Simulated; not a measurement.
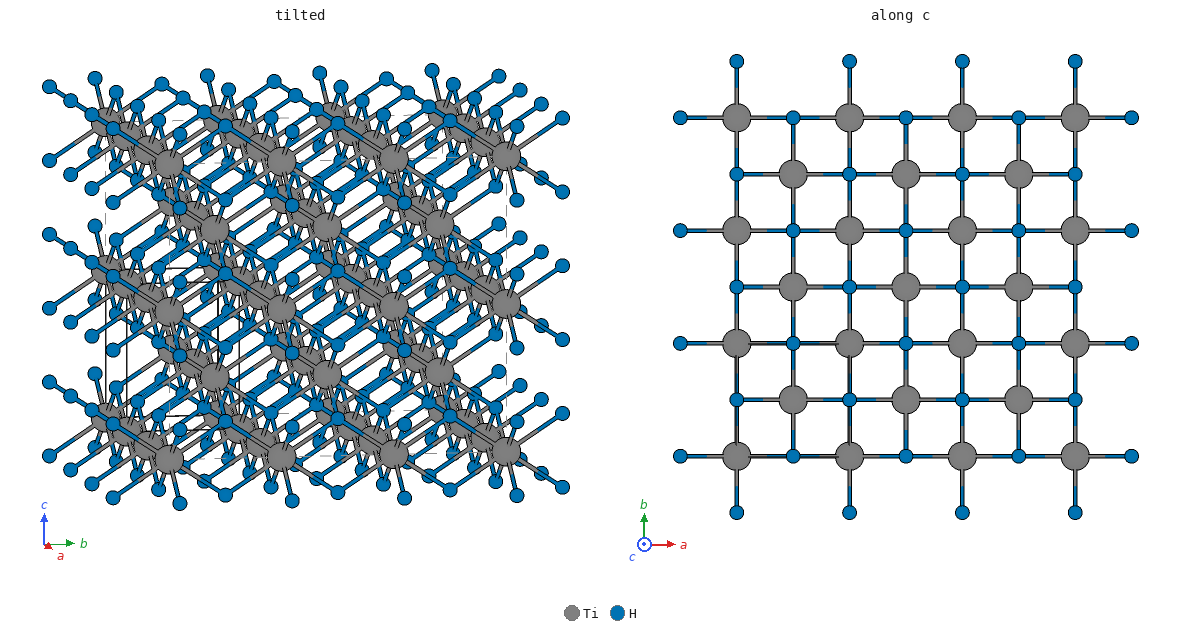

A ball-and-stick rendering, viewed slightly off an axis and along the c axis. A block of 3×3×2 cells is shown, with one conventional unit cell in solid outline. A few atoms beyond the faces are included.

Describe this structure.

- It has the composition TiH2.
- Space group: I4/mmm (No. 139). Lattice: body-centred tetragonal.
- In the cell are 2 Ti, 4 H, which makes 2 formula units.
- Ti is linked to eight H in a cubic arrangement. H is coordinated by four Ti in a tetrahedral arrangement. Not all metal-metal contacts are counted.
- The bonds build a three-dimensional framework.

It goes back to a structure listed in the Materials Project. Earlier steps of the study may have refined or changed the cell and positions. An electronic-structure calculation with the program was run on it.

At this level of theory the cell isn't at rest (stretched, at -5 GPa), so its distances can differ from those at equilibrium, the more so the softer the solid.

The PBE+D3(BJ) single point behind this (3 atoms in its input) needed 1.2 s on one thread of Arm Neoverse V2, with a peak memory of 0.27 GiB. The host was shared, so the time is rough. The program was a development build.
